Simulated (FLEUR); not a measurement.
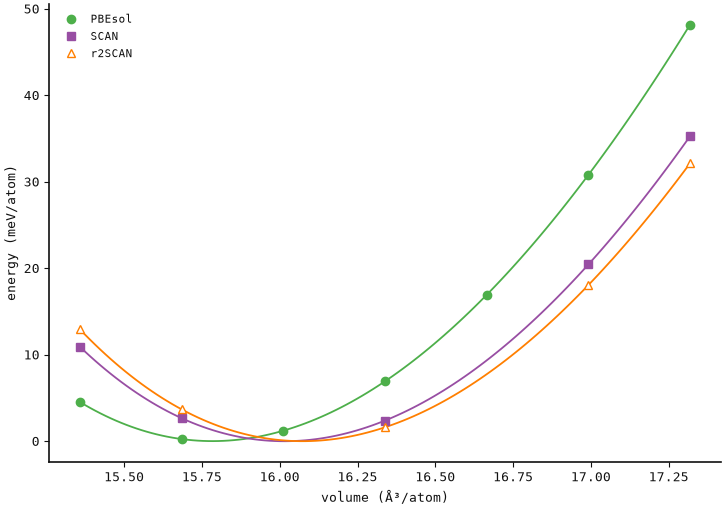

How it was computed, with FLEUR MaX-R8.1 (later development tree): all-electron LAPW DFT, no spin polarisation; energies at scaled volumes of the given cell, shape and fractions fixed, counted from the fit's minimum, third-order Birch-Murnaghan fit. All runs: no spin polarisation.

- k mesh: 9×9×7
- occupations: Fermi–Dirac
- smearing width: 0.05 eV
- potentials: all electron

Caption: Energy against volume, with one curve for each functional, for TiAl (space group P4/mmm).

The fitted equilibrium volumes, smallest first, are PBEsol 15.784, SCAN 16.015, r2SCAN 16.073 Å³/atom. The fitted bulk moduli, smallest first, are PBEsol 120.5, r2SCAN 120.8, SCAN 121.2 GPa.

Limits of the calculation: the atomic fractions, and in a volume scan the shape, are frozen while scaling, which makes layered, chain and framework solids too stiff.
